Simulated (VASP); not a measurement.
**Single-point calculation, with input and output: Co (part 5 of 5)**

Co (P6₃/mmc, 36 atoms in the cell); Kohn-Sham DFT of a periodic cell, LDA, VASP PAW LDA potentials, recommended, spin-polarised (VASP 6.6.1); cutoff 400 eV, 3×3×3 k-mesh, methfessel-paxton of 0.1 eV, collinear spins. The structure derives from a Materials Project entry. It belongs to a series of runs on one base structure; here: grid = ENCUT=400 dk=0.35 cell=3x3x2 ISMEAR=1 SIGMA=0.1 LREAL=False EDIFF=1e-06. The settings are looser than a standard set-up, so the numbers are not reference values.

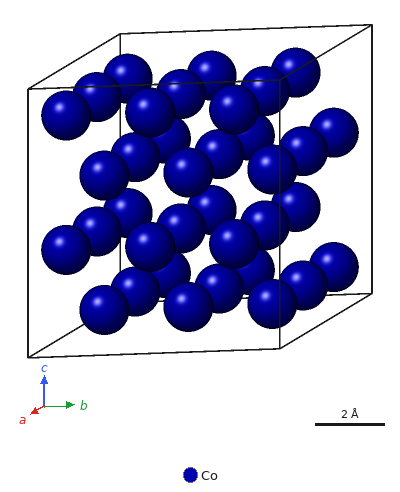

The structure (spheres-only view of the cell of the calculation, seen slightly off an axis). An atom can appear more than once, as a periodic image.

## Parts of OUTCAR, continued
```
 k-point     6 :       0.3333    0.3333    0.3333
  band No.  band energies     occupation
      1       2.8773      1.00000
      2       2.8773      1.00000
      3       2.8773      1.00000
      4       3.6158      1.00000
      5       3.6158      1.00000
      6       3.6158      1.00000
      7       5.7877      1.00000
      8       5.7877      1.00000
      9       5.7877      1.00000
     10       5.8996      1.00000
     11       5.8996      1.00000
     12       5.8996      1.00000
     13       6.0894      1.00000
     14       6.0894      1.00000
     15       6.0894      1.00000
     16       6.1968      1.00000
     17       6.1968      1.00000
     18       6.1968      1.00000
     19       6.2802      1.00000
     20       6.2802      1.00000
     21       6.2802      1.00000
     22       6.5824      1.00000
     23       6.5824      1.00000
     24       6.5824      1.00000
     25       6.6531      1.00000
     26       6.6531      1.00000
     27       6.6531      1.00000
     28       6.7480      1.00000
     29       6.7480      1.00000
     30       6.7480      1.00000
     31       6.8400      1.00000
     32       6.8400      1.00000
     33       6.8400      1.00000
     34       7.0792      1.00000
     35       7.0792      1.00000
     36       7.0792      1.00000
     37       7.3406      1.00000
     38       7.3406      1.00000
     39       7.3406      1.00000
     40       7.5749      1.00000
     41       7.5749      1.00000
     42       7.5749      1.00000
     43       7.5766      1.00000
     44       7.5766      1.00000
     45       7.5766      1.00000
     46       7.6087      1.00000
     47       7.6087      1.00000
     48       7.6087      1.00000
     49       7.7866      1.00000
     50       7.7866      1.00000
     51       7.7866      1.00000
     52       7.7961      1.00000
     53       7.7961      1.00000
     54       7.7961      1.00000
     55       7.8714      1.00000
     56       7.8714      1.00000
     57       7.8714      1.00000
     58       7.8865      1.00000
     59       7.8865      1.00000
     60       7.8865      1.00000
     61       7.9138      1.00000
     62       7.9138      1.00000
     63       7.9138      1.00000
     64       7.9975      1.00000
     65       7.9975      1.00000
     66       7.9975      1.00000
     67       8.3883      1.00000
     68       8.3883      1.00000
     69       8.3883      1.00000
     70       8.5070      1.00000
     71       8.5070      1.00000
     72       8.5070      1.00000
     73       8.7069      1.00000
     74       8.7069      1.00000
     75       8.7069      1.00000
     76       8.7411      1.00000
     77       8.7411      1.00000
     78       8.7411      1.00000
     79       8.7680      1.00000
     80       8.7680      1.00000
     81       8.7680      1.00000
     82       8.7862      1.00000
     83       8.7862      1.00000
     84       8.7862      1.00000
     85       8.8770      1.00000
     86       8.8770      1.00000
     87       8.8770      1.00000
     88       8.8809      1.00000
     89       8.8809      1.00000
     90       8.8809      1.00000
     91       9.1106      1.00000
     92       9.1106      1.00000
     93       9.1106      1.00000
     94       9.1340      1.00000
     95       9.1340      1.00000
     96       9.1340      1.00000
     97       9.1354      1.00000
     98       9.1354      1.00000
     99       9.1354      1.00000
    100       9.2460      1.00000
    101       9.2460      1.00000
    102       9.2460      1.00000
    103       9.3386      1.00000
    104       9.3386      1.00000
    105       9.3386      1.00000
    106       9.4727      1.00000
    107       9.4727      1.00000
    108       9.4727      1.00000
    109       9.4735      1.00000
    110       9.4735      1.00000
    111       9.4735      1.00000
    112       9.5205      1.00000
    113       9.5205      1.00000
    114       9.5205      1.00000
    115       9.5495      1.00000
    116       9.5495      1.00000
    117       9.5495      1.00000
    118       9.5967      1.00000
    119       9.5967      1.00000
    120       9.5967      1.00000
    121       9.7428      1.00000
    122       9.7428      1.00000
    123       9.7428      1.00000
    124       9.8244      1.00001
    125       9.8244      1.00001
    126       9.8244      1.00001
    127       9.9218      1.00169
    128       9.9218      1.00169
    129       9.9218      1.00169
    130       9.9331      1.00269
    131       9.9331      1.00269
    132       9.9331      1.00269
    133      10.1311      0.75648
    134      10.1311      0.75648
    135      10.1311      0.75648
    136      10.1826      0.33881
    137      10.1826      0.33881
    138      10.1826      0.33881
    139      10.3323     -0.01893
    140      10.3323     -0.01893
    141      10.3323     -0.01893
    142      10.3980     -0.00222
    143      10.3980     -0.00222
    144      10.3980     -0.00222
    145      10.4670     -0.00008
    146      10.4670     -0.00008
    147      10.4670     -0.00008
    148      10.5701     -0.00000
    149      10.5701     -0.00000
    150      10.5701     -0.00000
    151      10.6400     -0.00000
    152      10.6400     -0.00000
    153      10.6400     -0.00000
    154      10.9151     -0.00000
    155      10.9151     -0.00000
    156      10.9151     -0.00000
    157      11.0192     -0.00000
    158      11.0192     -0.00000
    159      11.0192     -0.00000
    160      11.0872     -0.00000
    161      11.0872     -0.00000
    162      11.0872     -0.00000
    163      11.1047     -0.00000
    164      11.1047     -0.00000
    165      11.1047     -0.00000
    166      11.2398     -0.00000
    167      11.2398     -0.00000
    168      11.2398     -0.00000
    169      11.2498     -0.00000
    170      11.2498     -0.00000
    171      11.2498     -0.00000
    172      11.2728     -0.00000
    173      11.2728     -0.00000
    174      11.2728     -0.00000
 [bands above 174 left out]

------------------------ aborting loop because EDIFF is reached ----------------------------------------

  FORCE on cell =-STRESS in cart. coord.  units (eV):
  Direction    XX          YY          ZZ          XY          YZ          ZX
  --------------------------------------------------------------------------------------
  -------------------------------------------------------------------------------------
  Total      -37.4953397    -37.4953397    -43.3008934      0.0000000      0.0000000      0.0000000
  in kB     -156.8332727   -156.8332727   -181.1163966      0.0000000      0.0000000      0.0000000
  external PRESSURE =    -164.9276473 kB  Pullay stress =       0.0000000 kB

 VOLUME and BASIS-vectors are now :
 -----------------------------------------------------------------------------
  energy-cutoff  :      400.00
  volume of cell :      383.04
      direct lattice vectors                 reciprocal lattice vectors
     7.415999710  0.000000000  0.000000000     0.134843587  0.077851981  0.000000000
    -3.707999855  6.422444143  0.000000000     0.000000000  0.155703962  0.000000000
     0.000000000  0.000000000  8.042288160     0.000000000  0.000000000  0.124342722

 POSITION                                       TOTAL-FORCE (eV/Angst)
 -----------------------------------------------------------------------------------
      1.23600      0.71360      3.01586         0.000000      0.000000      0.000000
      1.23600      0.71360      7.03700         0.000000     -0.000000     -0.000000
      0.00000      2.85442      3.01586        -0.000000     -0.000000     -0.000000
      0.00000      2.85442      7.03700         0.000000     -0.000000     -0.000000
     -1.23600      4.99523      3.01586        -0.000000      0.000000     -0.000000
     -1.23600      4.99523      7.03700         0.000000     -0.000000     -0.000000
      3.70800      0.71360      3.01586        -0.000000      0.000000      0.000000
      3.70800      0.71360      7.03700        -0.000000     -0.000000      0.000000
      2.47200      2.85442      3.01586        -0.000000     -0.000000      0.000000
      2.47200      2.85442      7.03700        -0.000000     -0.000000     -0.000000
      1.23600      4.99523      3.01586        -0.000000      0.000000     -0.000000
      1.23600      4.99523      7.03700        -0.000000     -0.000000     -0.000000
      6.18000      0.71360      3.01586        -0.000000      0.000000      0.000000
      6.18000      0.71360      7.03700        -0.000000     -0.000000     -0.000000
      4.94400      2.85442      3.01586        -0.000000     -0.000000      0.000000
      4.94400      2.85442      7.03700        -0.000000     -0.000000      0.000000
      3.70800      4.99523      3.01586         0.000000      0.000000      0.000000
      3.70800      4.99523      7.03700        -0.000000     -0.000000      0.000000
      0.00000      1.42721      1.00529         0.000000      0.000000     -0.000000
      0.00000      1.42721      5.02643         0.000000      0.000000     -0.000000
     -1.23600      3.56802      1.00529         0.000000      0.000000      0.000000
     -1.23600      3.56802      5.02643         0.000000      0.000000     -0.000000
     -2.47200      5.70884      1.00529         0.000000      0.000000      0.000000
     -2.47200      5.70884      5.02643         0.000000      0.000000     -0.000000
      2.47200      1.42721      1.00529         0.000000      0.000000      0.000000
      2.47200      1.42721      5.02643         0.000000      0.000000     -0.000000
      1.23600      3.56802      1.00529        -0.000000      0.000000      0.000000
      1.23600      3.56802      5.02643         0.000000      0.000000      0.000000
     -0.00000      5.70884      1.00529        -0.000000      0.000000      0.000000
     -0.00000      5.70884      5.02643         0.000000      0.000000      0.000000
      4.94400      1.42721      1.00529         0.000000     -0.000000      0.000000
      4.94400      1.42721      5.02643         0.000000      0.000000      0.000000
      3.70800      3.56802      1.00529        -0.000000      0.000000      0.000000
      3.70800      3.56802      5.02643         0.000000      0.000000      0.000000
      2.47200      5.70884      1.00529         0.000000     -0.000000     -0.000000
      2.47200      5.70884      5.02643        -0.000000      0.000000     -0.000000
 -----------------------------------------------------------------------------------
    total drift:                                0.000000      0.000000      0.000000

  FREE ENERGIE OF THE ION-ELECTRON SYSTEM (eV)
  ---------------------------------------------------
  free  energy   TOTEN  =      -291.4876026977 eV

  energy  without entropy=     -291.4785075430  energy(sigma->0) =     -291.48457098

 total charge

# of ion       s       p       d       tot
------------------------------------------
    1        0.495   0.529   7.295   8.319
    2        0.495   0.529   7.295   8.319
    3        0.495   0.529   7.295   8.319
    4        0.495   0.529   7.295   8.319
    5        0.495   0.529   7.295   8.319
    6        0.495   0.529   7.295   8.319
    7        0.495   0.529   7.295   8.319
    8        0.495   0.529   7.295   8.319
    9        0.495   0.529   7.295   8.319
   10        0.495   0.529   7.295   8.319
   11        0.495   0.529   7.295   8.319
   12        0.495   0.529   7.295   8.319
   13        0.495   0.529   7.295   8.319
   14        0.495   0.529   7.295   8.319
   15        0.495   0.529   7.295   8.319
   16        0.495   0.529   7.295   8.319
   17        0.495   0.529   7.295   8.319
   18        0.495   0.529   7.295   8.319
   19        0.495   0.529   7.295   8.319
   20        0.495   0.529   7.295   8.319
   21        0.495   0.529   7.295   8.319
   22        0.495   0.529   7.295   8.319
   23        0.495   0.529   7.295   8.319
   24        0.495   0.529   7.295   8.319
   25        0.495   0.529   7.295   8.319
   26        0.495   0.529   7.295   8.319
   27        0.495   0.529   7.295   8.319
   28        0.495   0.529   7.295   8.319
   29        0.495   0.529   7.295   8.319
   30        0.495   0.529   7.295   8.319
   31        0.495   0.529   7.295   8.319
   32        0.495   0.529   7.295   8.319
   33        0.495   0.529   7.295   8.319
   34        0.495   0.529   7.295   8.319
   35        0.495   0.529   7.295   8.319
   36        0.495   0.529   7.295   8.319
--------------------------------------------------
tot         17.814  19.037 262.636 299.488

 magnetization (x)

# of ion       s       p       d       tot
------------------------------------------
    1       -0.015  -0.041   1.549   1.493
    2       -0.015  -0.041   1.549   1.493
    3       -0.015  -0.041   1.549   1.493
    4       -0.015  -0.041   1.549   1.493
    5       -0.015  -0.041   1.549   1.493
    6       -0.015  -0.041   1.549   1.493
    7       -0.015  -0.041   1.549   1.493
    8       -0.015  -0.041   1.549   1.493
    9       -0.015  -0.041   1.549   1.493
   10       -0.015  -0.041   1.549   1.493
   11       -0.015  -0.041   1.549   1.493
   12       -0.015  -0.041   1.549   1.493
   13       -0.015  -0.041   1.549   1.493
   14       -0.015  -0.041   1.549   1.493
   15       -0.015  -0.041   1.549   1.493
   16       -0.015  -0.041   1.549   1.493
   17       -0.015  -0.041   1.549   1.493
   18       -0.015  -0.041   1.549   1.493
   19       -0.015  -0.041   1.549   1.493
   20       -0.015  -0.041   1.549   1.493
   21       -0.015  -0.041   1.549   1.493
   22       -0.015  -0.041   1.549   1.493
   23       -0.015  -0.041   1.549   1.493
   24       -0.015  -0.041   1.549   1.493
   25       -0.015  -0.041   1.549   1.493
   26       -0.015  -0.041   1.549   1.493
   27       -0.015  -0.041   1.549   1.493
   28       -0.015  -0.041   1.549   1.493
   29       -0.015  -0.041   1.549   1.493
   30       -0.015  -0.041   1.549   1.493
   31       -0.015  -0.041   1.549   1.493
   32       -0.015  -0.041   1.549   1.493
   33       -0.015  -0.041   1.549   1.493
   34       -0.015  -0.041   1.549   1.493
   35       -0.015  -0.041   1.549   1.493
   36       -0.015  -0.041   1.549   1.493
--------------------------------------------------
tot         -0.529  -1.472  55.766  53.765
```

## CONTCAR
```
Co
   1.00000000000000
     7.4159997096000003    0.0000000000000000    0.0000000000000000
    -3.7079998548000002    6.4224441428999999    0.0000000000000000
     0.0000000000000000    0.0000000000000000    8.0422881600000000
  Co
    36
Direct
     0.2222222222000028    0.1111111111000014    0.3750000000000000
     0.2222222222000028    0.1111111111000014    0.8750000000000000
     0.2222222222000028    0.4444444443999984    0.3750000000000000
     0.2222222222000028    0.4444444443999984    0.8750000000000000
     0.2222222222000028    0.7777777777999972    0.3750000000000000
     0.2222222222000028    0.7777777777999972    0.8750000000000000
     0.5555555556000016    0.1111111111000014    0.3750000000000000
     0.5555555556000016    0.1111111111000014    0.8750000000000000
     0.5555555556000016    0.4444444443999984    0.3750000000000000
     0.5555555556000016    0.4444444443999984    0.8750000000000000
     0.5555555556000016    0.7777777777999972    0.3750000000000000
     0.5555555556000016    0.7777777777999972    0.8750000000000000
     0.8888888888999986    0.1111111111000014    0.3750000000000000
     0.8888888888999986    0.1111111111000014    0.8750000000000000
     0.8888888888999986    0.4444444443999984    0.3750000000000000
     0.8888888888999986    0.4444444443999984    0.8750000000000000
     0.8888888888999986    0.7777777777999972    0.3750000000000000
     0.8888888888999986    0.7777777777999972    0.8750000000000000
     0.1111111111000014    0.2222222222000028    0.1250000000000000
     0.1111111111000014    0.2222222222000028    0.6250000000000000
     0.1111111111000014    0.5555555556000016    0.1250000000000000
     0.1111111111000014    0.5555555556000016    0.6250000000000000
     0.1111111111000014    0.8888888888999986    0.1250000000000000
     0.1111111111000014    0.8888888888999986    0.6250000000000000
     0.4444444443999984    0.2222222222000028    0.1250000000000000
     0.4444444443999984    0.2222222222000028    0.6250000000000000
     0.4444444443999984    0.5555555556000016    0.1250000000000000
     0.4444444443999984    0.5555555556000016    0.6250000000000000
     0.4444444443999984    0.8888888888999986    0.1250000000000000
     0.4444444443999984    0.8888888888999986    0.6250000000000000
     0.7777777777999972    0.2222222222000028    0.1250000000000000
     0.7777777777999972    0.2222222222000028    0.6250000000000000
     0.7777777777999972    0.5555555556000016    0.1250000000000000
     0.7777777777999972    0.5555555556000016    0.6250000000000000
     0.7777777777999972    0.8888888888999986    0.1250000000000000
     0.7777777777999972    0.8888888888999986    0.6250000000000000

  0.00000000E+00  0.00000000E+00  0.00000000E+00
  0.00000000E+00  0.00000000E+00  0.00000000E+00
  0.00000000E+00  0.00000000E+00  0.00000000E+00
  0.00000000E+00  0.00000000E+00  0.00000000E+00
  0.00000000E+00  0.00000000E+00  0.00000000E+00
  0.00000000E+00  0.00000000E+00  0.00000000E+00
  0.00000000E+00  0.00000000E+00  0.00000000E+00
  0.00000000E+00  0.00000000E+00  0.00000000E+00
  0.00000000E+00  0.00000000E+00  0.00000000E+00
  0.00000000E+00  0.00000000E+00  0.00000000E+00
  0.00000000E+00  0.00000000E+00  0.00000000E+00
  0.00000000E+00  0.00000000E+00  0.00000000E+00
  0.00000000E+00  0.00000000E+00  0.00000000E+00
  0.00000000E+00  0.00000000E+00  0.00000000E+00
  0.00000000E+00  0.00000000E+00  0.00000000E+00
  0.00000000E+00  0.00000000E+00  0.00000000E+00
  0.00000000E+00  0.00000000E+00  0.00000000E+00
  0.00000000E+00  0.00000000E+00  0.00000000E+00
  0.00000000E+00  0.00000000E+00  0.00000000E+00
  0.00000000E+00  0.00000000E+00  0.00000000E+00
  0.00000000E+00  0.00000000E+00  0.00000000E+00
  0.00000000E+00  0.00000000E+00  0.00000000E+00
  0.00000000E+00  0.00000000E+00  0.00000000E+00
  0.00000000E+00  0.00000000E+00  0.00000000E+00
  0.00000000E+00  0.00000000E+00  0.00000000E+00
  0.00000000E+00  0.00000000E+00  0.00000000E+00
  0.00000000E+00  0.00000000E+00  0.00000000E+00
  0.00000000E+00  0.00000000E+00  0.00000000E+00
  0.00000000E+00  0.00000000E+00  0.00000000E+00
  0.00000000E+00  0.00000000E+00  0.00000000E+00
  0.00000000E+00  0.00000000E+00  0.00000000E+00
  0.00000000E+00  0.00000000E+00  0.00000000E+00
  0.00000000E+00  0.00000000E+00  0.00000000E+00
  0.00000000E+00  0.00000000E+00  0.00000000E+00
  0.00000000E+00  0.00000000E+00  0.00000000E+00
  0.00000000E+00  0.00000000E+00  0.00000000E+00
```

## Results in brief

| quantity | value |
| --- | --- |
| outcome | converged |
| space group (tolerance 0.01 Å) | P6₃/mmc (194) |
| electrons treated | 324 |
| free energy | −291.4876 eV |
| gap on the k-point mesh | none (metallic) |
| net moment of the cell | 53.66 μB |
| pressure | −16.49 GPa |
| largest force (length of the vector) | under 0.001 eV/Å |
| wall time | 7.1 min (CPU time 27 min) |
| peak memory | 0.38 GiB |

## Remarks

Settings noted for this run: grid = ENCUT=400 dk=0.35 cell=3x3x2 ISMEAR=1 SIGMA=0.1 LREAL=False EDIFF=1e-06. The settings depart from the standard set-up of this series, which can bear on the numbers.

Hardware: 4 MPI ranks of Intel Xeon Platinum 8488C (Sapphire Rapids). The host was shared with other jobs.
